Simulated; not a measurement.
Al₁₆ClO₂₃ (charge +1): field-gradient calculation (part 2 of 2)

The same run, continued: Al₁₆ClO₂₃ (defect cell, 40 atoms in the cell, total charge +1); DFT, PBE, plane waves, PAW, no spin polarisation; cutoff 420 eV, 3×3×3 k-mesh, Fermi–Dirac smearing of 2 eV. The structure derives from an entry of the Crystallography Open Database. Some settings of this run were made unusual or wrong on purpose.

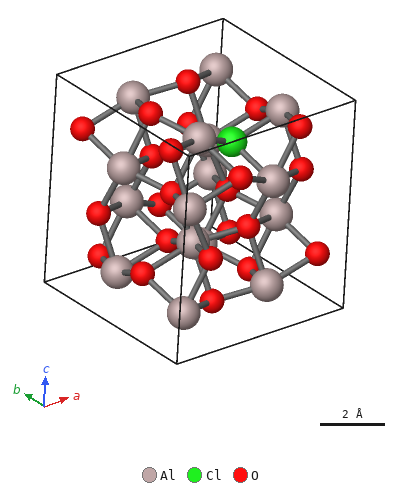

*The structure (ball-and-stick view of the cell of the calculation, seen at an oblique angle).*

**Output, continued**
```
  k-point 0: bands = ["-11.4456", "-10.3292", "-10.2006", "-10.1992", "-9.5824", "-9.5696", "-9.5458", "-9.3646", "-9.3326", "-9.3285", "-9.1628", "-9.1520", "-9.1362", "-9.0539", "-8.9252", "-8.9160", "-8.8844", "-8.7883", "-8.7605", "-8.4928", "-8.4525", "-8.4416", "-8.4355", "-8.2860", "0.2290", "0.6582", "1.1891", "1.7776", "1.8074", "1.9814", "2.1006", "2.2663", "2.3389", "2.3459", "2.6803", "2.7318", "3.1107", "3.1998", "3.2534", "3.2843",
      "3.3474", "3.4632", "3.5269", "3.6295", "3.6681", "3.7199", "3.8113", "3.8893", "4.0517", "4.0602", "4.0947", "4.1283", "4.4586", "4.5503", "4.5779", "4.6329", "4.8762", "5.1969", "5.2883", "5.3201", "5.4772", "5.5518", "5.5594", "5.7981", "6.0478", "6.0553", "6.2533", "6.2573", "6.3049", "6.3190", "6.4161", "6.4422", "6.4648", "6.4750", "6.5050", "6.5168", "6.5293", "6.5457", "6.5492", "6.7284",
      "6.8095", "6.8166", "6.9006", "6.9168", "6.9283", "7.0535", "7.0797", "7.0835", "7.3028", "7.3197", "7.5309", "7.5686", "7.5693", "7.7706", "7.7801", "7.8170", "14.3594", "15.8844", "15.9948", "16.1022", "16.5440", "16.8831", "17.4993", "17.7659", "17.8362", "17.9564", "17.9991", "18.0522", "18.1178", "18.2204", "18.3987", "18.7110", "18.8910", "18.9459", "19.1053", "19.1307", "19.2491", "19.2949", "19.3420", "19.5053",
      "19.5638", "19.6346", "19.6623", "19.8323", "20.0015", "20.0762", "20.2328", "20.4099", "20.7587", "20.8029", "20.8648", "20.8773", "20.9308", "21.0862", "21.1419", "21.2274", "21.3204", "21.4090", "21.4653", "21.5513", "21.7801", "21.8435", "21.9011", "22.0693", "22.1976", "22.2436", "22.4955", "22.6313", "22.6520", "22.8212", "22.8527", "22.9755", "23.2004", "23.2467", "23.2593", "23.3140", "23.3802", "23.4568", "23.6459", "23.7592",
      "23.9412", "23.9635", "24.0082", "24.0351", "24.2483", "24.2636", "24.4907", "24.7520", "24.9126", "24.9134", "24.9868", "24.9971", "25.1456", "25.6872", "25.7281", "25.8462", "25.8466", "25.9522", "26.4841", "26.5913", "26.7654", "26.7689", "26.8608", "27.0979", "27.3899", "27.4355", "27.8785", "27.8860", "27.9535", "28.1986", "28.2247", "28.5200", "28.5541", "28.6739", "28.7456", "28.9280", "29.0395", "29.1921", "29.2521", "29.3926",
      "29.4198", "29.6721", "30.1079", "30.4293", "30.5146", "31.1181", "31.1903", "31.2722", "31.5711", "31.7986", "31.8208", "31.8324", "31.9571", "32.0222", "32.1308", "32.1347", "32.2407", "32.3474", "32.4869", "32.6869", "32.9382", "33.0283", "33.1348", "33.4099", "33.5254", "33.6201", "33.8097", "33.8548", "34.2216", "34.2722", "34.4150", "34.4879", "34.5296", "34.6410", "34.6529", "34.8883", "34.9090", "35.0169", "35.0688", "35.3658",
      "35.7027", "35.7109", "35.9106", "36.0768", "36.2072", "36.2379", "36.5407", "36.5473", "36.6619", "36.7221", "36.9318", "37.0007", "37.1484", "37.1997", "37.2100", "37.2493", "37.4593", "37.5495", "37.6274", "37.7238"]
  k-point 1: bands = ["-11.2720", "-10.7360", "-10.1251", "-10.0625", "-9.7313", "-9.6938", "-9.4829", "-9.4575", "-9.2800", "-9.2392", "-9.2350", "-9.1406", "-9.1065", "-9.0335", "-8.8899", "-8.8826", "-8.8175", "-8.6653", "-8.6439", "-8.6130", "-8.4668", "-8.4576", "-8.4411", "-8.2785", "0.2864", "0.6547", "1.3324", "1.6497", "1.8125", "1.9314", "2.0808", "2.2537", "2.3016", "2.5091", "2.5380", "2.7381", "2.9007", "2.9500", "3.0195", "3.0732",
      "3.0891", "3.3506", "3.3885", "3.5468", "3.6152", "3.7296", "3.8293", "3.9184", "4.0753", "4.3069", "4.3384", "4.4047", "4.5121", "4.8357", "4.9394", "5.0253", "5.2011", "5.3330", "5.3713", "5.4461", "5.5818", "5.6438", "5.6794", "5.7034", "5.8686", "5.9805", "5.9983", "6.1068", "6.1389", "6.1530", "6.2083", "6.3747", "6.3964", "6.4328", "6.5088", "6.5568", "6.5682", "6.6427", "6.6565", "6.7529",
      "6.8678", "6.9031", "6.9746", "7.0439", "7.0613", "7.0892", "7.1012", "7.1062", "7.1475", "7.3473", "7.4053", "7.4324", "7.4536", "7.4924", "7.6767", "7.7659", "15.1056", "15.9548", "15.9780", "16.2938", "16.5604", "16.7006", "17.0207", "17.8688", "17.9463", "17.9733", "17.9916", "18.0446", "18.1334", "18.3377", "18.3913", "18.4788", "18.6308", "18.7693", "18.7938", "18.9295", "19.0667", "19.1420", "19.2089", "19.5295",
      "19.5948", "19.6953", "19.7458", "19.9163", "19.9618", "20.0975", "20.2194", "20.5720", "20.7071", "20.7338", "20.9462", "21.0401", "21.2480", "21.3113", "21.3608", "21.4491", "21.4955", "21.5274", "21.5954", "21.6858", "21.7789", "21.8848", "22.0383", "22.0853", "22.1607", "22.2500", "22.4068", "22.5733", "22.6951", "22.8196", "22.8769", "22.9215", "23.0254", "23.1226", "23.1720", "23.2232", "23.2837", "23.4837", "23.5494", "23.6095",
      "23.6759", "23.7832", "23.8663", "23.9913", "24.0357", "24.2357", "24.4887", "24.5905", "24.6481", "24.8855", "24.9959", "25.2674", "25.3188", "25.5765", "25.6834", "25.7379", "26.0453", "26.1158", "26.2980", "26.3446", "26.6057", "26.6205", "26.6799", "26.8904", "27.1919", "27.4752", "27.6027", "27.9024", "27.9946", "28.0844", "28.1970", "28.3822", "28.4977", "28.9776", "29.1331", "29.3080", "29.5377", "29.8306", "29.8613", "30.0026",
      "30.1670", "30.2428", "30.4192", "30.4618", "30.5582", "30.7979", "31.0644", "31.1957", "31.4603", "31.4930", "31.5009", "31.7063", "31.8456", "31.8979", "31.9391", "32.0587", "32.1021", "32.3809", "32.4651", "32.6843", "32.8576", "32.9071", "33.1128", "33.2780", "33.4109", "33.5169", "33.5799", "33.7168", "33.7765", "34.1096", "34.2499", "34.3611", "34.6939", "34.7348", "34.8786", "35.0012", "35.2485", "35.3337", "35.5367", "35.6200",
      "35.6981", "35.7374", "35.9502", "36.1717", "36.2451", "36.3519", "36.5023", "36.5741", "36.6058", "36.7734", "36.9211", "36.9558", "37.0782", "37.1160", "37.2787", "37.2967", "37.3147", "37.3644", "37.5315", "37.6198"]
  k-point 2: bands = ["-11.2686", "-10.7315", "-10.1431", "-10.0632", "-9.7349", "-9.6936", "-9.4760", "-9.4614", "-9.2825", "-9.2491", "-9.2337", "-9.1410", "-9.1113", "-9.0267", "-8.9022", "-8.8599", "-8.7955", "-8.6670", "-8.6424", "-8.5772", "-8.4754", "-8.4559", "-8.4461", "-8.3146", "0.3031", "0.6539", "1.3181", "1.7733", "1.8055", "1.9362", "2.0701", "2.2217", "2.3274", "2.4406", "2.5359", "2.6329", "2.9002", "2.9606", "3.0050", "3.0523",
      "3.0679", "3.1353", "3.4080", "3.6271", "3.6809", "3.7999", "3.8486", "3.9077", "4.2133", "4.2950", "4.3458", "4.4707", "4.5177", "4.7608", "4.9043", "5.0401", "5.2531", "5.3100", "5.3818", "5.4289", "5.5497", "5.6326", "5.6603", "5.7057", "5.8973", "5.9645", "6.0035", "6.0954", "6.1270", "6.1509", "6.2597", "6.3565", "6.4154", "6.4385", "6.5114", "6.5316", "6.5712", "6.6258", "6.6768", "6.7878",
      "6.8687", "6.8976", "7.0048", "7.0363", "7.0569", "7.0866", "7.0941", "7.0987", "7.1336", "7.3306", "7.4048", "7.4304", "7.4563", "7.4881", "7.6703", "7.7624", "15.0952", "15.9189", "15.9934", "16.2854", "16.5359", "16.6143", "17.0688", "17.8388", "17.8891", "17.9779", "18.0378", "18.1386", "18.1615", "18.3124", "18.4183", "18.4592", "18.5878", "18.6616", "18.8693", "18.9267", "19.0727", "19.1696", "19.2946", "19.4550",
      "19.6178", "19.7491", "19.8994", "19.9612", "20.0411", "20.1711", "20.3192", "20.4658", "20.5566", "20.6784", "20.9022", "21.1274", "21.1924", "21.2814", "21.3152", "21.4002", "21.4554", "21.4987", "21.5760", "21.6450", "21.7612", "21.9055", "21.9910", "22.0591", "22.2588", "22.3807", "22.5304", "22.5701", "22.7042", "22.7137", "22.8271", "22.8908", "22.9176", "23.0853", "23.1918", "23.2443", "23.3367", "23.4021", "23.5458", "23.6042",
      "23.7263", "23.8209", "23.9432", "24.0180", "24.1172", "24.2493", "24.5096", "24.6695", "24.7400", "24.8681", "24.9611", "25.0845", "25.2754", "25.3733", "25.6685", "25.8163", "25.9410", "26.1122", "26.1792", "26.3624", "26.4796", "26.5811", "26.7691", "27.0468", "27.2403", "27.3983", "27.6736", "27.8303", "27.9939", "28.1434", "28.3435", "28.4470", "28.7288", "29.0325", "29.1266", "29.3215", "29.4324", "29.5467", "29.7971", "29.9526",
      "30.0932", "30.2956", "30.5204", "30.5947", "30.6425", "30.7828", "31.0449", "31.1942", "31.3364", "31.4841", "31.5671", "31.6593", "31.7344", "31.8487", "31.9358", "32.1414", "32.3650", "32.4670", "32.6419", "32.7161", "32.7918", "32.9077", "33.1691", "33.2925", "33.3602", "33.5021", "33.6968", "33.7679", "33.8577", "34.0537", "34.1182", "34.4228", "34.6113", "34.7033", "34.8432", "34.9839", "35.0980", "35.2202", "35.4712", "35.5660",
      "35.6389", "35.8798", "35.9734", "36.0581", "36.1305", "36.3664", "36.4455", "36.5444", "36.6623", "36.7719", "36.8662", "36.9873", "37.0244", "37.1094", "37.2097", "37.2491", "37.3367", "37.3808", "37.4969", "37.5562"]
  k-point 9: bands = ["-10.9220", "-10.5346", "-10.4031", "-10.3509", "-10.1017", "-9.9514", "-9.9147", "-9.5899", "-9.0001", "-8.9798", "-8.9270", "-8.8981", "-8.8845", "-8.8679", "-8.8404", "-8.8025", "-8.7972", "-8.7723", "-8.6773", "-8.5752", "-8.5297", "-8.5065", "-8.4931", "-8.3463", "0.2280", "0.6071", "1.2651", "1.6459", "1.7541", "1.8118", "1.9568", "2.0420", "2.1663", "2.3706", "2.5221", "2.6233", "2.7333", "2.8041", "2.9081", "3.1605",
      "3.3659", "3.5647", "3.6504", "3.7622", "3.8178", "3.8775", "3.9749", "4.0563", "4.0895", "4.3822", "4.4185", "4.5796", "4.6823", "4.7418", "4.8185", "4.9252", "5.3030", "5.3898", "5.4882", "5.5242", "5.5677", "5.5989", "5.6705", "5.7768", "5.8174", "5.8787", "5.9400", "5.9793", "6.0005", "6.0857", "6.1073", "6.3589", "6.3939", "6.4281", "6.4607", "6.4871", "6.4980", "6.5489", "6.5891", "6.6168",
      "6.8722", "6.9510", "6.9815", "6.9927", "7.0065", "7.0620", "7.2009", "7.2743", "7.3170", "7.3860", "7.4361", "7.4540", "7.4944", "7.5354", "7.5895", "7.6335", "15.9017", "15.9335", "16.1945", "16.2704", "16.5781", "16.8904", "16.9915", "17.2228", "17.3769", "17.6640", "17.8356", "17.9888", "18.0756", "18.2203", "18.3614", "18.5171", "18.6593", "18.7475", "18.9534", "19.0002", "19.2225", "19.3139", "19.5030", "19.5672",
      "19.6665", "19.8565", "19.9879", "20.0738", "20.2509", "20.2788", "20.3537", "20.4999", "20.5675", "20.6339", "20.8072", "20.9009", "20.9868", "21.0432", "21.2869", "21.3261", "21.4280", "21.4579", "21.5324", "21.6123", "21.7276", "21.9096", "22.0274", "22.1237", "22.2202", "22.3487", "22.4552", "22.5582", "22.7093", "22.7996", "22.8939", "22.9610", "22.9910", "23.0522", "23.1530", "23.2071", "23.2570", "23.3873", "23.4551", "23.6324",
      "23.7391", "23.8057", "23.8937", "23.9544", "24.0385", "24.1314", "24.1959", "24.3664", "24.5406", "24.7549", "24.9513", "25.0423", "25.1730", "25.2967", "25.4110", "25.5105", "25.7373", "26.0026", "26.1093", "26.2755", "26.4494", "26.9135", "27.2814", "27.4405", "27.5524", "27.5755", "27.8938", "28.1380", "28.2282", "28.5069", "28.6368", "28.8174", "28.9673", "29.0692", "29.1816", "29.2894", "29.4745", "29.6459", "29.7150", "29.9096",
      "30.0860", "30.2434", "30.3276", "30.4246", "30.5282", "30.6203", "30.7272", "30.8081", "30.8818", "31.0044", "31.3091", "31.3806", "31.6729", "31.8720", "31.9216", "32.0926", "32.4589", "32.7025", "32.8332", "32.9264", "33.1435", "33.2180", "33.2877", "33.4650", "33.6168", "33.7727", "33.9590", "34.0681", "34.2311", "34.3755", "34.4816", "34.5542", "34.6724", "34.9151", "35.0223", "35.1875", "35.3237", "35.4326", "35.5412", "35.6539",
      "35.7364", "35.8145", "35.9354", "36.0082", "36.1489", "36.2237", "36.2709", "36.4744", "36.5438", "36.6160", "36.6952", "36.7695", "36.8457", "36.9514", "36.9894", "37.1719", "37.2230", "37.3608", "37.4225", "37.5550"]
--- Löwdin populations: 40 sites ---
  site symbol       q [e]
     0     Al      1.7933
     1     Al      1.7838
     2     Al      1.8749
     3     Al      1.7858
     4     Al      1.7838
     5     Al      1.7933
     6     Al      1.8749
     7     Al      1.7858
     8     Al      1.9032
     9     Al      1.7862
    10     Al      1.7832
    11     Al      1.7923
    12     Al      1.7862
    13     Al      1.9032
    14     Al      1.7832
    15     Al      1.7923
    16     Cl      6.6824
    17      O      6.6890
    18      O      6.6893
    19      O      6.6893
    20      O      6.6896
    21      O      6.6892
    22      O      6.6898
    23      O      6.6928
    24      O      6.6898
    25      O      6.6928
    26      O      6.6892
    27      O      6.6896
    28      O      6.6894
    29      O      6.6894
    30      O      6.6887
    31      O      6.6887
    32      O      6.6918
    33      O      6.6864
    34      O      6.6926
    35      O      6.6892
    36      O      6.6926
    37      O      6.6892
    38      O      6.6864
    39      O      6.6918
  spilling = 0.012737 (of n_electrons = 192.000000)
```

**File populations.tsv**
```
# site	symbol	l	j	q
# orbitals = lowdin
# n_electrons = 192.000000
# spilling = 0.012737
0	Al	0_3S	-	0.518317
0	Al	1_3P	-	1.274981
1	Al	0_3S	-	0.516926
1	Al	1_3P	-	1.266861
2	Al	0_3S	-	0.543408
2	Al	1_3P	-	1.331495
3	Al	0_3S	-	0.517701
3	Al	1_3P	-	1.268064
4	Al	0_3S	-	0.516926
4	Al	1_3P	-	1.266861
5	Al	0_3S	-	0.518317
5	Al	1_3P	-	1.274981
6	Al	0_3S	-	0.543408
6	Al	1_3P	-	1.331495
7	Al	0_3S	-	0.517701
7	Al	1_3P	-	1.268064
8	Al	0_3S	-	0.525907
8	Al	1_3P	-	1.377275
9	Al	0_3S	-	0.518334
9	Al	1_3P	-	1.267834
10	Al	0_3S	-	0.516773
10	Al	1_3P	-	1.266432
11	Al	0_3S	-	0.518296
11	Al	1_3P	-	1.273976
12	Al	0_3S	-	0.518334
12	Al	1_3P	-	1.267834
13	Al	0_3S	-	0.525907
13	Al	1_3P	-	1.377275
14	Al	0_3S	-	0.516773
14	Al	1_3P	-	1.266432
15	Al	0_3S	-	0.518296
15	Al	1_3P	-	1.273976
16	Cl	0_3S	-	1.530010
16	Cl	1_3P	-	5.152435
17	O	0_2S	-	1.638400
17	O	1_2P	-	5.050632
18	O	0_2S	-	1.638317
18	O	1_2P	-	5.051010
19	O	0_2S	-	1.638317
19	O	1_2P	-	5.051010
20	O	0_2S	-	1.639775
20	O	1_2P	-	5.049828
21	O	0_2S	-	1.638350
21	O	1_2P	-	5.050837
22	O	0_2S	-	1.639454
22	O	1_2P	-	5.050380
23	O	0_2S	-	1.640336
23	O	1_2P	-	5.052499
24	O	0_2S	-	1.639454
24	O	1_2P	-	5.050380
25	O	0_2S	-	1.640336
25	O	1_2P	-	5.052499
26	O	0_2S	-	1.638350
26	O	1_2P	-	5.050837
27	O	0_2S	-	1.639775
27	O	1_2P	-	5.049828
28	O	0_2S	-	1.638535
28	O	1_2P	-	5.050892
29	O	0_2S	-	1.638295
29	O	1_2P	-	5.051080
30	O	0_2S	-	1.640096
30	O	1_2P	-	5.048559
31	O	0_2S	-	1.640096
31	O	1_2P	-	5.048559
32	O	0_2S	-	1.639966
32	O	1_2P	-	5.051812
33	O	0_2S	-	1.637256
33	O	1_2P	-	5.049187
34	O	0_2S	-	1.639561
34	O	1_2P	-	5.053063
35	O	0_2S	-	1.638276
35	O	1_2P	-	5.050960
36	O	0_2S	-	1.639561
36	O	1_2P	-	5.053063
37	O	0_2S	-	1.638276
37	O	1_2P	-	5.050960
38	O	0_2S	-	1.637256
38	O	1_2P	-	5.049187
39	O	0_2S	-	1.639966
39	O	1_2P	-	5.051812
```

**What the run reported**

- outcome: converged
- electrons treated: 192
- free energy: −22812.9691 eV
- Fermi energy: 12.539 eV
- pressure: 42.41 GPa
- field gradient V_zz (10²¹ V/m²): Al 0.43, Al 0.45, Al −1.42, Al 0.45, Al 0.45, Al 0.43, Al −1.42, Al 0.45 (the first 8 of 40 sites)
- largest force (length of the vector): 8.723 eV/Å
- hardware: 1 thread of Arm Neoverse V1, 24 GiB of memory available, shared host
- wall time: 2.8 min
- peak memory: 1.2 GiB

**What went wrong**

This input holds a deliberate fault: a smearing of electronvolts (`scf.occupations`). So wide a smearing fills empty bands and washes out gaps and moments. The run converged all the same; its numbers are those of the faulty input and shouldn't be used.
